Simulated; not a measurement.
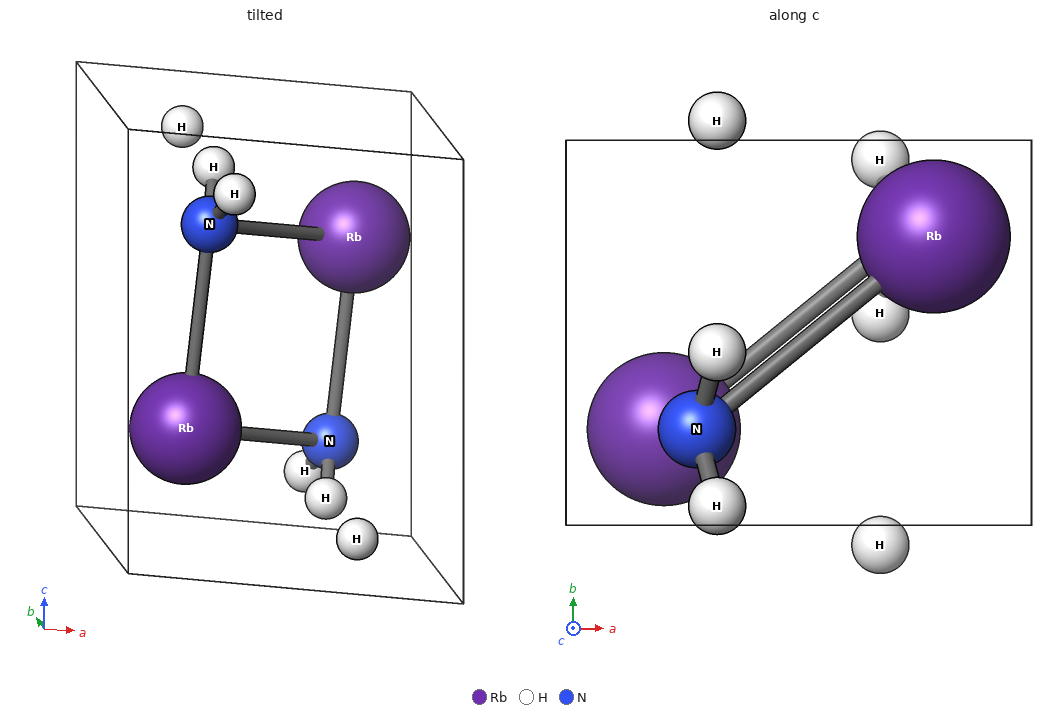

The crystal in a ball-and-stick representation, seen slightly off an axis and along the c axis. The frame is the conventional unit cell; atoms at its boundary are shown with their periodic copies.

RbH₂N, space group P2_1/m (No. 11), a = 4.823 Å, b = 3.955 Å, c = 6.419 Å, α = 90.00°, β = 97.87°, γ = 90.00°. The structure was taken from a structure listed in the Materials Project. Earlier steps of the study, as a rule a relaxation of our own, may have changed the cell and positions, so they can lie some per cent off the listed ones. It was run through an electronic-structure code as a DFT input.

This one geometry was computed with an electronic-structure code (DFT, plane waves, PAW) at five levels of theory: PBE0, PBE, r2SCAN, HSE06 and PBE with spin-orbit coupling. It was relaxed beforehand with r2SCAN.

How does the band gap change with the level of theory?

PBE: a gap of 2.06 eV, indirect; PBE with spin-orbit coupling: a gap of 2.06 eV, indirect; r2SCAN: a gap of 2.53 eV, indirect; HSE06: a gap of 3.36 eV, indirect; PBE0: a gap of 4.09 eV, indirect.

Collect the results in a table.

| level | cutoff (eV) | k-mesh of the run's cell | gap (eV) | pressure (GPa) |
| --- | --- | --- | --- | --- |
| PBE0 | 420 | 4×4×2 | 4.09 | 0.3 |
| PBE | 420 | 6×6×4 | 2.06 | 1.5 |
| r2SCAN | 500 | 6×6×4 | 2.53 | 0.0 |
| HSE06 | 420 | 4×4×2 | 3.36 | 0.3 |
| PBE with spin-orbit coupling | 420 | 6×6×4 | 2.06 | 1.5 |

Gaps are taken on the k-mesh, the band path or extra points of each run.

Timing: 5 timed runs behind this (inputs of 8 atoms) took 4.6 to 39 s of wall time each (median 23 s), on 4 threads of Arm Neoverse V1. Of these: PBE band structure, 4.6 s; r2SCAN single point, 7.8 s; PBE0 single point, 38 s; HSE06 single point, 39 s. Each time covers all that its run computed. The hosts were shared, so the times are rough. The program was a development build.
